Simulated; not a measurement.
**Si₁₆H₂O: geometry relaxation (part 3 of 3)**

Continued. System: Si₁₆H₂O (slab, 19 atoms in the cell). Method: DFT PBE+D3(BJ), scalar-relativistic, plane waves, PAW, no spin polarisation; cutoff 420 eV, 2×3×1 k-mesh, Gaussian smearing of 0.05 eV. The structure derives from an entry of the Crystallography Open Database. The input holds or restrains some coordinates. It belongs to a series of runs on one base structure; here: 1 H2O a cell, tilted, over a bridge Si-Si site.

Geometry of the input (Å; fractional positions):
```
7.6672  0.0000  0.0000
0.0000  5.4215  0.0000
0.0000  0.0000  25.1073
Si 0.2500  0.0000  0.3186
Si 0.7500  0.0000  0.3186
Si 0.5000  0.2500  0.3186
Si 0.0000  0.2500  0.3186
Si 0.5000  0.5000  0.3950
Si 0.0000  0.5000  0.3950
Si 0.7500  0.7500  0.3950
Si 0.2500  0.7500  0.3950
Si 0.7500  0.0037  0.4718
Si 0.2500  0.0037  0.4718
Si 0.0000  0.2463  0.4718
Si 0.5000  0.2463  0.4718
Si 0.0000  0.5081  0.5441
Si 0.5000  0.5081  0.5441
Si 0.2500  0.7419  0.5441
Si 0.7500  0.7419  0.5441
O  0.3592  0.5239  0.6538
H  0.3750  0.6250  0.6213
H  0.4649  0.5568  0.6754
```

### Output, continued
```
  k-point 1: bands = ["-24.1973", "-12.1835", "-11.8026", "-11.1834", "-10.8422", "-10.4937", "-10.2272", "-10.2031", "-9.6631", "-9.0641", "-8.6808", "-7.8116", "-7.6276", "-7.4805", "-7.3934", "-7.1591", "-6.7849", "-6.4775", "-5.4001", "-4.3705", "-4.1990", "-3.9920", "-3.9116", "-3.7785", "-3.3806", "-3.1320", "-3.0630", "-2.8997", "-2.7311", "-2.3889", "-2.0447", "-1.8739", "-1.7626", "-1.6362", "-1.0572", "-0.9680", "-0.8369", "-0.6610", "-0.3328", "0.3570", "0.9107", "1.1094", "1.2905", "1.4777", "1.6322", "1.7776", "1.9472", "2.1703", "2.2600", "2.7289", "2.8183", "2.8983", "2.9657", "3.0681", "3.1299"]
  k-point 2: bands = ["-24.1985", "-12.1502", "-12.0192", "-11.7205", "-11.0252", "-10.7903", "-10.0384", "-9.2275", "-9.0986", "-8.7069", "-8.5700", "-8.3315", "-8.2493", "-7.3948", "-7.2037", "-6.7031", "-5.2088", "-5.1065", "-4.9787", "-4.8945", "-4.2980", "-4.2695", "-4.2009", "-4.0364", "-3.9788", "-3.8872", "-3.7375", "-3.6904", "-3.0665", "-2.9354", "-2.8390", "-2.6977", "-2.1089", "-1.7305", "-1.4469", "-1.4239", "-0.6524", "-0.2904", "0.3410", "0.8418", "0.8648", "1.0642", "1.6512", "1.7724", "1.8858", "2.0048", "2.0498", "2.2221", "2.4719", "2.5809", "2.8429", "3.0712", "3.0936", "3.2618", "3.4946"]
  k-point 3: bands = ["-24.1973", "-11.9374", "-11.5973", "-11.5586", "-10.9061", "-10.4644", "-10.3828", "-10.2537", "-9.8518", "-9.5829", "-8.9680", "-7.4153", "-7.0899", "-6.9976", "-6.9306", "-6.7063", "-6.0439", "-5.7890", "-5.2958", "-5.2430", "-4.5267", "-4.5000", "-4.3688", "-4.3035", "-3.7012", "-3.6723", "-3.2293", "-3.1833", "-2.9758", "-2.9283", "-2.4579", "-2.3852", "-1.8276", "-1.5117", "-1.0082", "-0.9438", "-0.7285", "-0.6567", "-0.0310", "0.7124", "1.3532", "1.5661", "1.8999", "1.9482", "2.2789", "2.2865", "2.3775", "2.5785", "2.9064", "2.9491", "3.2001", "3.3108", "3.4536", "3.5522", "3.7172"]
--- Relaxed structure (36 steps of the walk, 34 accepted, 0 SCFs on fresh bases) ---
  F+E_penalty+E_count = -10768.32039395 eV   max|allowed force component| = 3.234e-2 eV/Å
  atoms:
    - { symbol: Si, position: [0.25, 0.0, 0.31863254639999994] }
    - { symbol: Si, position: [0.75, 0.0, 0.31863254639999994] }
    - { symbol: Si, position: [0.5, 0.24999999999999994, 0.31863254639999994] }
    - { symbol: Si, position: [0.0, 0.24999999999999994, 0.31863254639999994] }
    - { symbol: Si, position: [0.5, 0.4999999999999999, 0.3949767823] }
    - { symbol: Si, position: [0.0, 0.4999999999999999, 0.3949767823] }
    - { symbol: Si, position: [0.75, 0.7499999999999998, 0.3949767823] }
    - { symbol: Si, position: [0.25, 0.7499999999999998, 0.3949767823] }
    - { symbol: Si, position: [0.7483804931951248, 0.001082443002139457, 0.47178331711090515] }
    - { symbol: Si, position: [0.24861244263318774, -0.01228314415257158, 0.4755408975317959] }
    - { symbol: Si, position: [8.567798448947182e-6, 0.2443545936099021, 0.4719601070861062] }
    - { symbol: Si, position: [0.4962753406717074, 0.24123900117352348, 0.46875994625443484] }
    - { symbol: Si, position: [-0.0005556989496823645, 0.5711595587021588, 0.5317783496172166] }
    - { symbol: Si, position: [0.5048185786160495, 0.5277144429745384, 0.5378787582476449] }
    - { symbol: Si, position: [0.2545741794408401, 0.7689890237404726, 0.5572979900259615] }
    - { symbol: Si, position: [0.7444299570498719, 0.7895418115168156, 0.5536602410887166] }
    - { symbol: O, position: [0.5433879109043335, 0.29935220265733553, 0.5975574984155759] }
    - { symbol: H, position: [0.616642362966971, 0.38100643886653185, 0.6242468254673473] }
    - { symbol: H, position: [0.6103506607985337, 0.142233013469177, 0.5868207926502736] }
```

### Trajectory as extended XYZ (Å, eV, eV/Å), 5 of the 36 frames kept, from step=1 to step=36
```
19
Lattice="7.6672 0.0000 0.0000 0.0000 5.4215 0.0000 0.0000 0.0000 25.1073" Properties=species:S:1:pos:R:3:forces:R:3 step=1 energy=-10767.10635
Si    1.9168    0.0000    8.0000   -0.0013   0.2730   0.2363
Si    5.7504    0.0000    8.0000    0.0044   0.2431   0.2142
Si    3.8336    1.3554    8.0000   -0.0073  -0.2250   0.1196
Si    0.0000    1.3554    8.0000    0.0033  -0.2728   0.1450
Si    3.8336    2.7108    9.9168   -0.0046   0.0546  -0.1486
Si    0.0000    2.7108    9.9168    0.0047   0.0478  -0.1480
Si    5.7504    4.0661    9.9168    0.0011  -0.0579  -0.1958
Si    1.9168    4.0661    9.9168   -0.0018  -0.0689  -0.1917
Si    5.7504    0.0199   11.8464   -0.0085  -0.0107  -0.0016
Si    1.9168    0.0199   11.8464    0.0168  -0.0394  -0.0026
Si    0.0000    1.3355   11.8464   -0.0047  -0.0128   0.0175
Si    3.8336    1.3355   11.8464   -0.0075  -0.0590   0.0048
Si    0.0000    2.7545   13.6600   -0.0049  -0.0513  -0.0417
Si    3.8336    2.7545   13.6600    0.1867  -0.1209  -0.4501
Si    1.9168    4.0224   13.6600   -0.2074   0.2872  -0.3060
Si    5.7504    4.0224   13.6600    0.0336   0.0546   0.0675
O     2.7543    2.8401   16.4157    0.7322   0.0513   0.5023
H     2.8752    3.3885   15.6000   -0.0738  -0.0086   0.6361
H     3.5642    3.0187   16.9569   -0.6612  -0.0843  -0.4576
19
Lattice="7.6672 0.0000 0.0000 0.0000 5.4215 0.0000 0.0000 0.0000 25.1073" Properties=species:S:1:pos:R:3:forces:R:3 step=10 energy=-10767.78060
Si    1.9168    0.0000    8.0000    0.0117   0.4744   0.4623
Si    5.7504    0.0000    8.0000   -0.0164   0.4716   0.4489
Si    3.8336    1.3554    8.0000    0.0076  -0.4741  -0.0910
Si    0.0000    1.3554    8.0000   -0.0076  -0.5073  -0.1120
Si    3.8336    2.7108    9.9168    0.0252   0.1832  -0.0837
Si    0.0000    2.7108    9.9168   -0.0311   0.1676  -0.0668
Si    5.7504    4.0661    9.9168   -0.0263  -0.1386  -0.2369
Si    1.9168    4.0661    9.9168   -0.0043  -0.1252  -0.2180
Si    5.7378   -0.0548   11.9150    0.0099  -0.0189   0.0096
Si    1.9155   -0.0160   11.8911   -0.0090  -0.0103  -0.0048
Si   -0.0189    1.2872   11.8015    0.0060  -0.0084  -0.0324
Si    3.8363    1.3077   11.8100   -0.0055  -0.0894  -0.0237
Si   -0.0538    3.0901   13.2408    0.0022  -0.0247   0.0097
Si    3.8019    3.0399   13.3382   -0.0342   0.0717   0.1196
Si    1.8643    4.2271   13.9244    0.0151   0.0214  -0.0170
Si    5.7162    4.2208   13.9903    0.0077   0.0522  -0.0106
O     3.4916    2.3618   16.1483   -0.1951   0.4254  -0.0094
H     2.8417    3.1080   16.1087    0.3670  -0.4097   0.0080
H     4.2650    2.7546   16.5971   -0.1229  -0.0608  -0.1520
19
Lattice="7.6672 0.0000 0.0000 0.0000 5.4215 0.0000 0.0000 0.0000 25.1073" Properties=species:S:1:pos:R:3:forces:R:3 step=19 energy=-10767.99360
Si    1.9168    0.0000    8.0000    0.0268   0.4901   0.4177
Si    5.7504    0.0000    8.0000   -0.0261   0.4911   0.4178
Si    3.8336    1.3554    8.0000    0.0004  -0.5573   0.0117
Si    0.0000    1.3554    8.0000   -0.0015  -0.4875  -0.0796
Si    3.8336    2.7108    9.9168   -0.0025   0.1434  -0.2465
Si    0.0000    2.7108    9.9168    0.0011   0.1224  -0.0799
Si    5.7504    4.0661    9.9168   -0.0255  -0.0981  -0.2218
Si    1.9168    4.0661    9.9168    0.0248  -0.0980  -0.2179
Si    5.7452   -0.0296   11.8953   -0.0029  -0.0059   0.0060
Si    1.9203   -0.0325   11.8975    0.0065   0.0028   0.0022
Si   -0.0002    1.2948   11.8098    0.0004  -0.0056   0.0044
Si    3.8320    1.3118   11.7868   -0.0007   0.0251  -0.0085
Si   -0.0023    3.0670   13.2809   -0.0008   0.0029  -0.0006
Si    3.8310    2.9769   13.4167    0.0019  -0.0240   0.0079
Si    1.9076    4.2350   13.9538    0.0109  -0.0161   0.0091
Si    5.7544    4.2359   13.9508   -0.0061  -0.0052   0.0020
O     3.8387    1.7705   15.1274   -0.0669   0.1984   0.2168
H     3.0776    2.0873   15.6628    0.0096  -0.0976  -0.1406
H     4.6353    2.0449   15.6300    0.0521  -0.0803  -0.0979
19
Lattice="7.6672 0.0000 0.0000 0.0000 5.4215 0.0000 0.0000 0.0000 25.1073" Properties=species:S:1:pos:R:3:forces:R:3 step=27 energy=-10768.24438
Si    1.9168    0.0000    8.0000   -0.0196   0.4430   0.4421
Si    5.7504    0.0000    8.0000   -0.0709   0.5216   0.4153
Si    3.8336    1.3554    8.0000    0.0676  -0.5465   0.0399
Si    0.0000    1.3554    8.0000    0.0157  -0.4626  -0.0736
Si    3.8336    2.7108    9.9168   -0.0199   0.2059  -0.3416
Si    0.0000    2.7108    9.9168    0.0577   0.0871  -0.0802
Si    5.7504    4.0661    9.9168   -0.0222  -0.1447  -0.2975
Si    1.9168    4.0661    9.9168   -0.0453  -0.0219  -0.1147
Si    5.7451   -0.0139   11.8665   -0.0532  -0.0341  -0.0298
Si    1.9011   -0.0354   11.9271    0.0466  -0.0406  -0.0322
Si   -0.0115    1.3292   11.8411   -0.0285   0.0065   0.0436
Si    3.8183    1.3050   11.7642    0.0120   0.0315   0.0178
Si   -0.0587    3.0922   13.3501    0.0859  -0.0087  -0.0060
Si    3.8330    2.8868   13.4777    0.0278   0.0018  -0.0507
Si    1.9147    4.1722   13.9456   -0.0787   0.0142   0.0279
Si    5.6819    4.2853   13.9470   -0.0696   0.0316   0.0762
O     3.8639    1.6074   14.9534    0.0896   0.0631   0.2323
H     3.8084    2.0145   15.8454    0.1430  -0.1819  -0.2078
H     4.5928    0.8949   14.9243   -0.1388   0.0355  -0.0612
19
Lattice="7.6672 0.0000 0.0000 0.0000 5.4215 0.0000 0.0000 0.0000 25.1073" Properties=species:S:1:pos:R:3:forces:R:3 step=36 energy=-10768.32039
Si    1.9168    0.0000    8.0000   -0.0296   0.4423   0.4366
Si    5.7504    0.0000    8.0000   -0.0782   0.5307   0.4284
Si    3.8336    1.3554    8.0000    0.0737  -0.5450   0.0294
Si    0.0000    1.3554    8.0000    0.0279  -0.4670  -0.0841
Si    3.8336    2.7108    9.9168   -0.0639   0.1922  -0.3101
Si    0.0000    2.7108    9.9168    0.0915   0.0459  -0.0225
Si    5.7504    4.0661    9.9168   -0.0011  -0.1589  -0.3349
Si    1.9168    4.0661    9.9168   -0.0270  -0.0400  -0.1435
Si    5.7380    0.0059   11.8452    0.0022   0.0020   0.0000
Si    1.9062   -0.0666   11.9395    0.0013  -0.0014  -0.0009
Si    0.0001    1.3248   11.8496    0.0000  -0.0003   0.0033
Si    3.8050    1.3079   11.7693    0.0000  -0.0004   0.0024
Si   -0.0043    3.0966   13.3515   -0.0008   0.0014  -0.0045
Si    3.8705    2.8610   13.5047    0.0047  -0.0018   0.0009
Si    1.9519    4.1691   13.9922   -0.0021  -0.0015   0.0044
Si    5.7077    4.2805   13.9009    0.0032   0.0020  -0.0037
O     4.1663    1.6229   15.0030    0.0207   0.0233   0.0312
H     4.7279    2.0656   15.6731   -0.0223  -0.0197  -0.0323
H     4.6797    0.7711   14.7335   -0.0002  -0.0037  -0.0001
```

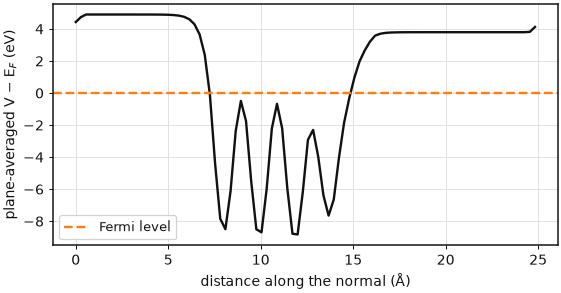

Plane average of the electrostatic potential energy of an electron across the cell, from the Fermi level. The vacuum level lies 3.80 eV above the Fermi level on the upper side and 4.90 eV on the lower.

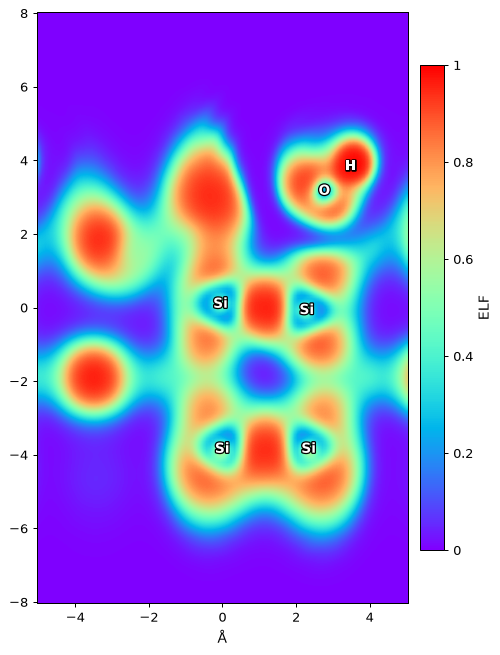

Electron localisation function on the (11̄0) plane of the calculation cell, a cut from vacuum to vacuum. Atoms in the plane: Si, O and H. Si–Si (2.35 Å): the ELF peaks at about 0.95 between the atoms, which marks localised, shared-pair bonding. The plotted fields are those of the smooth pseudo-waves, so they aren't physical inside the PAW spheres.

Timing: the PBE+D3(BJ) relaxation behind this (19 atoms in its input) took 9.8 min on 2 threads of Arm Neoverse V1, with a peak memory of 1.1 GiB. Command: `dft run input.yaml --threads 2 --pin off --max-ram 5120MiB --backend cpu --events-out ev --progress --plain --runs-dir out`. The host was shared with other jobs. The program was a development build.
